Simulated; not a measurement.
# Te2Pd: structure and electronic properties

The task, for Te2Pd: relax cell and atoms.

Computed with an electronic-structure code (DFT PBE+D3(BJ), scalar-relativistic, plane waves, PAW, unless a step's input says otherwise).

**What was measured.**

“Electronic transport properties of intermediately coupled superconductors: PdTe2 and Cu0.04PdTe2”, 2017, arxiv:1704.07194 reports, for a powder of Te2Pd at 300 K: lattice constant a 4.0368 Å; lattice constant c 5.1319 Å.

How close the calculation comes is told below.

## Step 1: The starting structure

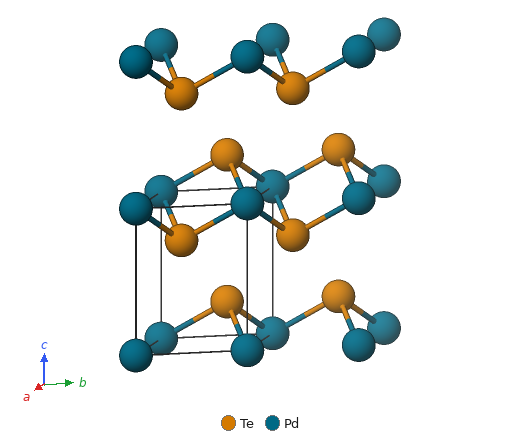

The starting structure, seen slightly off an axis (tellurium orange, palladium blue). 1×2×2 cells are drawn. Atoms on the faces are drawn again on the opposite ones.

Structure file:

```xyz
3
Lattice="4.0240 0.0000 0.0000 -2.0120 3.4849 0.0000 0.0000 0.0000 5.1130" Properties=species:S:1:pos:R:3 pbc="T T T"
Te    0.0000    2.3233    1.3615
Te    2.0120    1.1616    3.7515
Pd    0.0000    0.0000    0.0000
```

Source of the structure: the Crystallography Open Database.

## Step 2: Quick check of gap, pressure and forces

The input, input.yaml:

```yaml
crystal:
  lattice:
    - [4.024, 0.0, 0.0]
    - [-2.012, 3.4848862248, 0.0]
    - [0.0, 0.0, 5.113]
  atoms:
    - { symbol: Te, position: [0.3333333333, 0.6666666667, 0.26628] }
    - { symbol: Te, position: [0.6666666667, 0.3333333333, 0.73372] }
    - { symbol: Pd, position: [0.0, 0.0, 0.0] }
basis:
  ecutwfc: 420
kpoints:
  mp_grid: { grid: [6, 6, 4] }
hamiltonian:
  xc: pbe
  dispersion: d3bj
scf:
  occupations: { method: gaussian, width: 0.1 }
output:
  forces: true
  stress: true
  eigenvalues: true
```

The run is started by

```bash
$ dft run input.yaml --threads 1 --pin off --max-ram 2560MiB --backend cpu --events-out ev --progress --plain --runs-dir out
```

Output (excerpt; [...] marks lines left out):

```text
Warning: RAYON_NUM_THREADS=1 ignored (pool sized by the plan → 1); use --threads N
[...]
Pseudopotentials: kind: paw
Pseudopotential: Te, paw, valence charge 16, recommended cutoff 420 eV (normal), Te.paw
Pseudopotential: Pd, paw, valence charge 18, recommended cutoff 420 eV (normal), Pd.paw
Functional definition: PBE
[...]
Crystal: 3 atoms, lattice volume = 71.701 Å³
Basis set: ecut = 420 eV, 1409 PW (Γ), exchange–correlation on 54×54×72 points (8 copies of the dense FFT grid, shifted against one another)
Bands: 30, of which v1, the nominal top of the filled ones, is band 25 counted from 1 (24 counted from 0)
Symmetry: 12 space group operations
Space group: P-3m1 (ITA 164), of the structure as read, at distance tolerance 4.2e-5 Å
k-points: 24 of 144
[...]
SCF iter   1: F=—  HF=-20935.317853 eV  |F-HF|=—  |Δ(HF+E_count)|=         —  Δρ=2.35e-3  dr2=3.34e-3  ethr=1.77e-3  ⟨swp⟩=6.1  Hψ=3081  notcnv=0
[...]
SCF iter   7: F=-20935.318794 eV  HF=-20935.318794 eV  |F-HF|=1.80e-9  |Δ(HF+E_count)|=   1.61e-8  Δρ=3.49e-6  dr2=1.44e-8  ethr=2.00e-10  ⟨swp⟩=7.0  Hψ=2899  notcnv=0
[...]
SCF converged after 7 iterations
Free energy (F): -20935.318794 eV
[...]
E sigma→0 (E₀):  -20935.314667 eV
Entropy (-TS):   -0.008254 eV (-2.751 meV/atom)
Fermi energy:    13.285003 eV
[...]
--- Forces (eV/Å), atoms counted from 1 ---
  atom   1  Te     0.00000000     0.00000000     0.19335280
  atom   2  Te    -0.00000000    -0.00000000    -0.19335280
  atom   3  Pd     0.00000000    -0.00000000     0.00000000
[...]
--- Stress (GPa, compression-positive) ---
        1.345138       0.000000       0.000000
        0.000000       1.345138       0.000000
        0.000000       0.000000       0.299504
  P = ⅓ Tr σ = 0.9966 GPa (9.966 kbar)
--- Band table (eV; the first three rows and the last of 24) ---
[...]
```

It took 1.8 s on 1 thread of Intel Xeon Platinum 8488C (Sapphire Rapids), shared host; peak memory 0.48 GiB.

The probe gives pressure 1.0 GPa, largest force 0.19 eV/Å, gap on this mesh none (metal). The gap decides the next run's mesh: 12×12×8 points.

## Step 3: Full relaxation

Changes to input.yaml since step 2:

```diff
@@ -12,3 +12,3 @@
 kpoints:
-  mp_grid: { grid: [6, 6, 4] }
+  mp_grid: { grid: [12, 12, 8] }
 hamiltonian:
@@ -22 +22,6 @@
   eigenvalues: true
+relax:
+  adjacent_minimum: "off"
+  f_tol: 0.005
+  max_steps: 80
+  cell: { stress_tol: 0.05 }
```

The run is started by

```bash
$ dft run input.yaml --threads 1 --pin off --max-ram 2560MiB --backend cpu --events-out ev --progress --plain --runs-dir out
```

Output:

```text
Warning: RAYON_NUM_THREADS=1 ignored (pool sized by the plan → 1); use --threads N
Engine: dft, x86_64-unknown-linux-gnu
Pseudopotentials: kind: paw
Pseudopotential: Te, paw, valence charge 16, recommended cutoff 420 eV (normal), Te.paw
Pseudopotential: Pd, paw, valence charge 18, recommended cutoff 420 eV (normal), Pd.paw
Functional definition: PBE
  parameter kappa = 0.804
  parameter beta = 0.06672455060314922
  exchange = pbe_x(kappa = kappa, mu = beta*pi^2/3)
  correlation = pbe_c(beta = beta)
Crystal: 3 atoms, lattice volume = 71.701 Å³
Basis set: ecut = 420 eV, 1409 PW (Γ), exchange–correlation on 54×54×72 points (8 copies of the dense FFT grid, shifted against one another)
Bands: 30, of which v1, the nominal top of the filled ones, is band 25 counted from 1 (24 counted from 0)
Symmetry: 12 space group operations
Space group: P-3m1 (ITA 164), of the structure as read, at distance tolerance 4.2e-5 Å
k-points: 131 of 1152
Non-local potential: Te, projectors of the file, l = 0: 2, l = 1: 2, l = 2: 2, l = 3: 2
Non-local potential: Pd, projectors of the file, l = 0: 2, l = 1: 2, l = 2: 2, l = 3: 1
PAW form: soft (Blöchl's): semilocal exchange-correlation on the pseudo side does not see the compensation charge
PAW one-centre angular grid: Te, 590 points (default); XC on 64 Gauss nodes
PAW one-centre angular grid: Pd, 590 points (default); XC on 64 Gauss nodes
Initial density: superposition of atomic densities (neutral atoms: chi_scale 0, normalization atom), corrected by the library's trained network
Initial wavefunctions: pseudopotential atomic-orbital guess
Functional: x = pbe(κ = 0.804, μ = 0.2195149727645171), c = pbe(β = 0.06672455060314922)
SCF iter   1: F=—  HF=-20935.327800 eV  |F-HF|=—  |Δ(HF+E_count)|=         —  Δρ=2.26e-3  dr2=4.52e-3  ethr=1.77e-3  ⟨swp⟩=6.1  Hψ=16867  notcnv=0
preconditioner: auto → LDOS  [metal: Δε(μ)=0.009 eV  Ē_g=8.887 eV  σ=0.100 eV  W_gap=0.05  n_scr=22 (ndim 8)  ℏωp=20.6 eV  f_vac=0.010  D(μ)=1.57/eV (n_scr^D=8)  β→1.0]
SCF iter   2: F=—  HF=-20935.328589 eV  |F-HF|=—  |Δ(HF+E_count)|=   7.88e-4  Δρ=6.67e-4  dr2=2.40e-4  ethr=9.04e-6  ⟨swp⟩=2.0  Hψ=6431  notcnv=0  defer=2
preconditioner: auto → Kerker (q_TF=auto, 2.569 Å⁻¹)  [metal: Δε(μ)=0.007 eV  Ē_g=8.895 eV  σ=0.100 eV  W_gap=0.04  n_scr=22 (ndim 8)  ℏωp=20.6 eV  f_vac=0.008  D(μ)=1.57/eV (n_scr^D=8)  β→0.5]
SCF iter   3: F=—  HF=-20935.328568 eV  |F-HF|=—  |Δ(HF+E_count)|=   2.05e-5  Δρ=2.10e-4  dr2=7.65e-5  ethr=4.80e-7  ⟨swp⟩=3.0  Hψ=7286  notcnv=0  defer=2
SCF iter   4: F=—  HF=-20935.328604 eV  |F-HF|=—  |Δ(HF+E_count)|=   3.58e-5  Δρ=8.43e-5  dr2=1.50e-5  ethr=1.53e-7  ⟨swp⟩=2.0  Hψ=4551  notcnv=0  defer=2
SCF iter   5: F=—  HF=-20935.328605 eV  |F-HF|=—  |Δ(HF+E_count)|=   1.03e-6  Δρ=2.26e-5  dr2=1.36e-6  ethr=3.00e-8  ⟨swp⟩=2.0  Hψ=5005  notcnv=0  defer=2
SCF iter   6: F=-20935.328605 eV  HF=-20935.328605 eV  |F-HF|=1.10e-8  |Δ(HF+E_count)|=   8.97e-8  Δρ=5.45e-6  dr2=4.55e-8  ethr=2.00e-10  ⟨swp⟩=6.2  Hψ=17577  notcnv=0
SCF 1 converged in 6 iterations: F = -20935.328605 eV  dr2 = 4.55e-8
relax step   1: F+E_penalty+E_count = -20935.32860479 eV  Δ(F+E_penalty+E_count) = +0.000e0 eV  max|allowed force component| = 2.671e-1 eV/Å  Δτ_max = 0.0000 Å  P = +0.979 GPa  Ω = 71.701 Å³  (6 SCF iters, dr2 threshold 1.00e-7 eV, accepted)
Crystal: 3 atoms, lattice volume = 69.787 Å³
Basis set: ecut = 420 eV, 1385 PW (Γ), exchange–correlation on 54×54×72 points (8 copies of the dense FFT grid, shifted against one another)
Initial density: handed on by an earlier stage of this run
Initial wavefunctions: those handed on with the density
iter 1 solved again at ethr=4.49e-5 eV; its pass at ethr=3.10e-3 eV (dr2=2.25e-2 eV) is discarded
SCF iter   1: F=—  HF=-20935.258266 eV  |F-HF|=—  |Δ(HF+E_count)|=         —  Δρ=6.86e-3  dr2=2.23e-2  ethr=4.49e-5  ⟨swp⟩=1.7  Hψ=22100  notcnv=0
preconditioner: auto → Kerker (q_TF=auto, 2.581 Å⁻¹)  [metal: Δε(μ)=0.001 eV  Ē_g=8.832 eV  σ=0.100 eV  W_gap=0.01  n_scr=22 (ndim 8)  ℏωp=20.8 eV  f_vac=0.002  D(μ)=1.40/eV (n_scr^D=8)]
SCF iter   2: F=—  HF=-20935.256572 eV  |F-HF|=—  |Δ(HF+E_count)|=   1.69e-3  Δρ=3.34e-3  dr2=4.46e-3  ethr=4.46e-5  ⟨swp⟩=1.0  Hψ=3933  notcnv=0
SCF iter   3: F=—  HF=-20935.256885 eV  |F-HF|=—  |Δ(HF+E_count)|=   3.13e-4  Δρ=7.22e-4  dr2=2.57e-4  ethr=8.93e-6  ⟨swp⟩=2.3  Hψ=5227  notcnv=0
SCF iter   4: F=—  HF=-20935.256973 eV  |F-HF|=—  |Δ(HF+E_count)|=   8.78e-5  Δρ=1.17e-4  dr2=1.46e-5  ethr=5.14e-7  ⟨swp⟩=2.1  Hψ=5178  notcnv=0
SCF iter   5: F=—  HF=-20935.256975 eV  |F-HF|=—  |Δ(HF+E_count)|=   1.94e-6  Δρ=3.17e-5  dr2=1.07e-6  ethr=2.93e-8  ⟨swp⟩=2.2  Hψ=5284  notcnv=0
SCF iter   6: F=-20935.256976 eV  HF=-20935.256976 eV  |F-HF|=1.24e-8  |Δ(HF+E_count)|=   4.13e-7  Δρ=9.61e-6  dr2=1.25e-7  ethr=6.00e-10  ⟨swp⟩=6.9  Hψ=16696  notcnv=0
SCF 2 converged in 6 iterations: F = -20935.256976 eV  dr2 = 1.25e-7
relax step   2: F+E_penalty+E_count = -20935.25697558 eV  Δ(F+E_penalty+E_count) = +7.163e-2 eV  max|allowed force component| = 8.756e-1 eV/Å  Δτ_max = 0.1335 Å  P = +0.454 GPa  Ω = 69.787 Å³  energy of the carried Pulay correction = +5.072e-4 eV  (6 SCF iters, dr2 threshold 3.00e-7 eV, rejected (line search))
Crystal: 3 atoms, lattice volume = 71.783 Å³
Basis set: ecut = 420 eV, 1397 PW (Γ), exchange–correlation on 54×54×72 points (8 copies of the dense FFT grid, shifted against one another)
iter 1 solved again at ethr=2.16e-5 eV; its pass at ethr=3.10e-3 eV (dr2=1.08e-2 eV) is discarded
SCF iter   1: F=—  HF=-20935.338939 eV  |F-HF|=—  |Δ(HF+E_count)|=         —  Δρ=5.10e-3  dr2=1.09e-2  ethr=2.16e-5  ⟨swp⟩=1.5  Hψ=22380  notcnv=0
preconditioner: auto → Kerker (q_TF=auto, 2.569 Å⁻¹)  [metal: Δε(μ)=0.008 eV  Ē_g=8.829 eV  σ=0.100 eV  W_gap=0.04  n_scr=22 (ndim 8)  ℏωp=20.6 eV  f_vac=0.007  D(μ)=1.65/eV (n_scr^D=8)]
SCF iter   2: F=—  HF=-20935.338314 eV  |F-HF|=—  |Δ(HF+E_count)|=   6.25e-4  Δρ=2.54e-3  dr2=2.42e-3  ethr=2.16e-5  ⟨swp⟩=1.0  Hψ=3930  notcnv=0
SCF iter   3: F=—  HF=-20935.338668 eV  |F-HF|=—  |Δ(HF+E_count)|=   3.54e-4  Δρ=5.44e-4  dr2=1.64e-4  ethr=4.84e-6  ⟨swp⟩=2.5  Hψ=6000  notcnv=0
SCF iter   4: F=—  HF=-20935.338726 eV  |F-HF|=—  |Δ(HF+E_count)|=   5.80e-5  Δρ=8.75e-5  dr2=9.01e-6  ethr=3.29e-7  ⟨swp⟩=2.0  Hψ=5265  notcnv=0
SCF iter   5: F=—  HF=-20935.338747 eV  |F-HF|=—  |Δ(HF+E_count)|=   2.09e-5  Δρ=2.34e-5  dr2=6.38e-7  ethr=1.80e-8  ⟨swp⟩=2.0  Hψ=5112  notcnv=0
SCF iter   6: F=—  HF=-20935.338745 eV  |F-HF|=—  |Δ(HF+E_count)|=   1.72e-6  Δρ=8.22e-6  dr2=1.02e-7  ethr=1.28e-9  ⟨swp⟩=2.0  Hψ=5362  notcnv=0
SCF iter   7: F=—  HF=-20935.338745 eV  |F-HF|=—  |Δ(HF+E_count)|=   3.28e-8  Δρ=3.57e-6  dr2=2.08e-8  ethr=2.05e-10  ⟨swp⟩=2.0  Hψ=6611  notcnv=0
SCF iter   8: F=—  HF=-20935.338745 eV  |F-HF|=—  |Δ(HF+E_count)|=   1.14e-9  Δρ=1.04e-6  dr2=1.68e-9  ethr=4.16e-11  ⟨swp⟩=3.0  Hψ=6902  notcnv=0
SCF iter   9: F=—  HF=-20935.338745 eV  |F-HF|=—  |Δ(HF+E_count)|=  2.55e-11  Δρ=2.98e-7  dr2=1.08e-10  ethr=3.35e-12  ⟨swp⟩=2.0  Hψ=5003  notcnv=0
SCF iter  10: F=-20935.338745 eV  HF=-20935.338745 eV  |F-HF|=1.09e-11  |Δ(HF+E_count)|=  3.27e-11  Δρ=9.33e-8  dr2=7.04e-12  ethr=1.00e-12  ⟨swp⟩=6.4  Hψ=17130  notcnv=0
SCF 3 converged in 10 iterations: F = -20935.338745 eV  dr2 = 7.04e-12
relax step   3: F+E_penalty+E_count = -20935.33874483 eV  Δ(F+E_penalty+E_count) = -1.014e-2 eV  max|allowed force component| = 1.750e-2 eV/Å  Δτ_max = 0.0281 Å  P = -0.049 GPa  Ω = 71.783 Å³  energy of the carried Pulay correction = -2.168e-5 eV  (10 SCF iters, accepted)
[... 12 lines left out ...]
relax step   4: F+E_penalty+E_count = -20935.33970699 eV  Δ(F+E_penalty+E_count) = -9.622e-4 eV  max|allowed force component| = 8.404e-3 eV/Å  Δτ_max = 0.0041 Å  P = -0.008 GPa  Ω = 71.601 Å³  energy of the carried Pulay correction = +2.600e-5 eV  (6 SCF iters, dr2 threshold 3.00e-7 eV, accepted)
[... 11 lines left out ...]
relax step   5: F+E_penalty+E_count = -20935.33980210 eV  Δ(F+E_penalty+E_count) = -9.511e-5 eV  max|allowed force component| = 6.734e-4 eV/Å  Δτ_max = 0.0017 Å  P = -0.029 GPa  Ω = 71.622 Å³  energy of the carried Pulay correction = +2.046e-5 eV  (6 SCF iters, dr2 threshold 3.69e-8 eV, accepted)
Basis set: ecut = 420 eV, 1397 PW (Γ), exchange–correlation on 60×60×72 points (8 copies of the dense FFT grid, shifted against one another)
Initial wavefunctions: pseudopotential atomic-orbital guess (no wavefunctions were taken with the density)
iter 1 solved again at ethr=3.83e-8 eV; its pass at ethr=3.10e-3 eV (dr2=1.92e-5 eV) is discarded
SCF iter   1: F=—  HF=-20935.339679 eV  |F-HF|=—  |Δ(HF+E_count)|=         —  Δρ=1.16e-4  dr2=2.40e-7  ethr=3.83e-8  ⟨swp⟩=4.1  Hψ=27976  notcnv=0
SCF iter   2: F=—  HF=-20935.339757 eV  |F-HF|=—  |Δ(HF+E_count)|=   7.82e-5  Δρ=5.86e-5  dr2=6.02e-8  ethr=4.80e-10  ⟨swp⟩=2.0  Hψ=5693  notcnv=0
SCF iter   3: F=—  HF=-20935.339782 eV  |F-HF|=—  |Δ(HF+E_count)|=   2.46e-5  Δρ=1.10e-6  dr2=2.18e-10  ethr=1.20e-10  ⟨swp⟩=2.3  Hψ=5953  notcnv=0
SCF iter   4: F=—  HF=-20935.339782 eV  |F-HF|=—  |Δ(HF+E_count)|=   3.97e-9  Δρ=2.95e-7  dr2=4.05e-11  ethr=1.00e-12  ⟨swp⟩=2.3  Hψ=6966  notcnv=0
iter 5 did not close the SCF: its close was put off for the readings that it lacked (scf_convergence_deferred on its scf_iter line)
SCF iter   5: F=-20935.339782 eV  HF=-20935.339782 eV  |F-HF|=7.28e-12  |Δ(HF+E_count)|=  1.09e-10  Δρ=7.55e-8  dr2=5.86e-12  ethr=1.00e-12  ⟨swp⟩=1.0  Hψ=3930  notcnv=0
iter 6 did not close the SCF: its close was put off for the readings that it lacked (scf_convergence_deferred on its scf_iter line)
SCF iter   6: F=-20935.339782 eV  HF=-20935.339782 eV  |F-HF|=3.64e-12  |Δ(HF+E_count)|=  7.28e-12  Δρ=2.74e-8  dr2=8.64e-13  ethr=1.00e-12  ⟨swp⟩=1.0  Hψ=3930  notcnv=0
iter 7 did not close the SCF: its close was put off for the readings that it lacked (scf_convergence_deferred on its scf_iter line)
SCF iter   7: F=-20935.339782 eV  HF=-20935.339782 eV  |F-HF|=7.28e-12  |Δ(HF+E_count)|=  7.28e-12  Δρ=8.95e-9  dr2=1.13e-13  ethr=1.00e-12  ⟨swp⟩=1.0  Hψ=3930  notcnv=0
iter 8 did not close the SCF: its close was put off for the readings that it lacked (scf_convergence_deferred on its scf_iter line)
SCF iter   8: F=-20935.339782 eV  HF=-20935.339782 eV  |F-HF|=7.28e-12  |Δ(HF+E_count)|=  7.28e-12  Δρ=3.82e-9  dr2=2.26e-14  ethr=1.00e-12  ⟨swp⟩=1.0  Hψ=3930  notcnv=0
SCF iter   9: F=-20935.339782 eV  HF=-20935.339782 eV  |F-HF|=7.28e-12  |Δ(HF+E_count)|=  7.28e-12  Δρ=1.43e-9  dr2=2.03e-15  ethr=1.00e-12  ⟨swp⟩=3.1  Hψ=12656  notcnv=0
SCF 6 converged in 9 iterations: F = -20935.339782 eV  dr2 = 2.03e-15
relax step   6: F+E_penalty+E_count = -20935.33978173 eV  Δ(F+E_penalty+E_count) = +2.037e-5 eV  max|allowed force component| = 6.555e-4 eV/Å  Δτ_max = 0.0000 Å  P = -0.029 GPa  Ω = 71.622 Å³  stress off target by 2.99e-2 GPa  SCF on the basis re-selected at this cell (its energy is not comparable with the rows above)  (9 SCF iters)
basis re-selected at this cell: Δ(F+E_penalty+E_count) = +2.037e-5 eV, ΔP = -0.000 GPa vs the last step (what re-selecting the basis moved, of the pressure what is left beyond the Pulay correction that the steps carried, after the strain that the cell walked since its last selection, with what the two solves' SCF thresholds leave and, on support functions, any second-order correction that the steps lacked; it is no measure of the basis error at this ecutwfc). The dense FFT grid was sized anew with the basis: this SCF ran on 30×30×36 points, the steps before it on 27×27×36, so part of this shift can come from that change (see relax.cell in the input reference). This SCF's stress stands 2.99e-2 GPa from its target on what of the cell is left free (relax.cell.stress_tol is 5.00e-2 GPa) and its largest allowed force component is 6.56e-4 eV/Å (relax.f_tol is 5.00e-3 eV/Å): within both
SCF converged after 9 iterations
Free energy (F): -20935.339782 eV
Harris-Foulkes:  -20935.339782 eV  (|F-HF|=7.28e-12)
Internal energy: -20935.331609 eV  (E = F + TS)
E sigma→0 (E₀):  -20935.335695 eV
Entropy (-TS):   -0.008173 eV (-2.724 meV/atom)
Fermi energy:    13.225106 eV
--- Per-component energies (eV) ---
  E_band       = -667.713232
  E_kinetic    = 876.832824
  E_local      = -4606.043090  (includes V_loc(G=0)·N_el)
  E_nonlocal   = -403.934308
  E_hartree    = 2488.458599
  E_xc         = -418.598098
  E_vxc        = -421.804015  (∫ρ·V_xc dr)
  E_paw        = -13075.150971  (= ΣΔE_a)
  E_vpaw       = -1089.681651  (= ΣTr[D̂ρ^β])
  E_aug_tail   = -0.000189  (compensation charges beyond the density's cutoff)
  E_ewald      = -5795.263949
  E_disp       = -1.632426  (pairwise vdW)
  E_smearing   = -0.008173  (= −TS)
  E_closure    = -0.000000  (closes the sum)
  Σ components = -20935.339782   (vs F -20935.339782, Δ=0.00e0)
--- Forces (eV/Å), atoms counted from 1 ---
  atom   1  Te    -0.00000000     0.00000000     0.00065553
  atom   2  Te     0.00000000    -0.00000000    -0.00065553
  atom   3  Pd     0.00000000     0.00000000     0.00000000
  max |Σ_I F_I| component: 1.16e-18 eV/Å
--- Stress (GPa, compression-positive) ---
       -0.028611       0.000000      -0.000000
        0.000000      -0.028611      -0.000000
       -0.000000      -0.000000      -0.029895
  P = ⅓ Tr σ = -0.0290 GPa (-0.290 kbar)
--- Band table (eV; the first three rows and the last of 131) ---
  k-point 0: bands = ["-71.8426", "-37.6020", "-37.6020", "-37.5340", "-24.1204", "-24.1204", "-24.1165", "-24.1070", "-24.0897", "-24.0897", "-24.0752", "-24.0752", "-24.0734", "-24.0734", "-0.3926", "3.1663", "7.1153", "8.2518", "8.2518", "9.8988", "9.8988", "10.9056", "13.1780", "13.1780", "13.7221", "13.7221", "15.0894", "16.3521", "18.4281", "19.7133"]
  k-point 1: bands = ["-71.8426", "-37.6020", "-37.6020", "-37.5340", "-24.1196", "-24.1196", "-24.1164", "-24.1070", "-24.0911", "-24.0911", "-24.0745", "-24.0745", "-24.0735", "-24.0735", "-0.3111", "2.8815", "7.4563", "8.2715", "8.2715", "9.8923", "9.8923", "10.9245", "12.8960", "12.8960", "14.0501", "14.0501", "14.7408", "16.4256", "18.7143", "19.5577"]
  k-point 2: bands = ["-71.8426", "-37.6020", "-37.6020", "-37.5340", "-24.1177", "-24.1177", "-24.1162", "-24.1071", "-24.0944", "-24.0944", "-24.0737", "-24.0737", "-24.0729", "-24.0729", "-0.0690", "2.2454", "8.2298", "8.3204", "8.3204", "9.8780", "9.8780", "10.9901", "12.5219", "12.5219", "13.8849", "14.5534", "14.5534", "16.8291", "19.2082", "19.2195"]
  k-point 130: bands = ["-71.8425", "-37.6039", "-37.6039", "-37.5338", "-24.1154", "-24.1154", "-24.1145", "-24.0985", "-24.0985", "-24.0951", "-24.0757", "-24.0740", "-24.0740", "-24.0709", "1.9017", "1.9017", "7.5594", "7.5594", "8.8743", "9.1391", "9.6648", "9.6648", "10.1142", "10.6729", "10.6729", "15.9307", "15.9307", "20.4106", "20.5673", "20.5673"]
--- Relaxed structure (5 steps of the walk, 4 accepted, 1 SCFs on fresh bases) ---
  F+E_penalty+E_count = -20935.33978173 eV   max|allowed force component| = 6.555e-4 eV/Å   (the final SCF, on the basis selected at the relaxed cell)
  cell:  # Å, volume = 71.6223 Å³
    - [4.048802029086277, -2.938133734682937e-33, -3.676973654020814e-18]
    - [-2.0244010145431384, 3.506365412082697, 9.192434135052078e-19]
    - [-4.672059217963592e-18, -1.3487073235805743e-18, 5.045041664154067]
  atoms:
    - { symbol: Te, position: [0.33333333333333337, 0.6666666666666667, 0.27223964640633247] }
    - { symbol: Te, position: [0.6666666666666667, 0.33333333333333337, 0.7277603535936678] }
    - { symbol: Pd, position: [2.1378180384952023e-36, -4.3751630353091734e-35, -5.795634610449096e-69] }
```

Wall time 54 s (1 thread of Intel Xeon Platinum 8488C (Sapphire Rapids), shared host); peak memory 0.65 GiB.

The steps of the relaxation:

```csv
step,E - E(step 1) (eV/cell),largest force component (eV/Å),pressure (GPa),volume (Å³)
1,0.0000,0.2671,0.98,71.70
2,0.0716,0.8756,0.45,69.79
3,-0.0101,0.0175,-0.05,71.78
4,-0.0111,0.0084,-0.01,71.60
5,-0.0112,0.0007,-0.03,71.62
6,-0.0112,0.0007,-0.03,71.62
```

Step 1 is the start. Step 6 repeats the geometry before it on a plane-wave basis chosen anew for that cell, so its energy need not be comparable with the rows above. Step 2 was tried and not accepted.

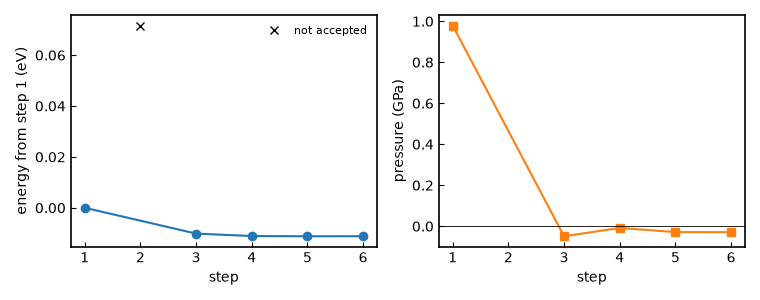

Energy and pressure along the relaxation.

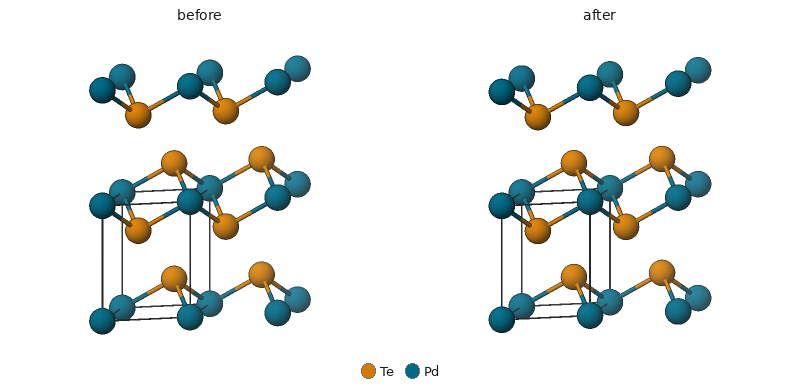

Before and after, at one scale. The change is too small to see at this scale.

|  | before | after | change |
| --- | --- | --- | --- |
| a (Å) | 4.024 | 4.049 | +0.6 % |
| b (Å) | 4.024 | 4.049 | +0.6 % |
| c (Å) | 5.113 | 5.045 | -1.3 % |
| volume (Å³/atom) | 23.90 | 23.87 | -0.1 % |
| shortest distance (Å) | 2.693 | 2.711 | +0.7 % |
| space group (0.01 Å) | P-3m1 | P-3m1 | same |

The run keeps the 12 symmetry operations of the start, so it could not have lowered the symmetry.

[end of part 1 of 2]
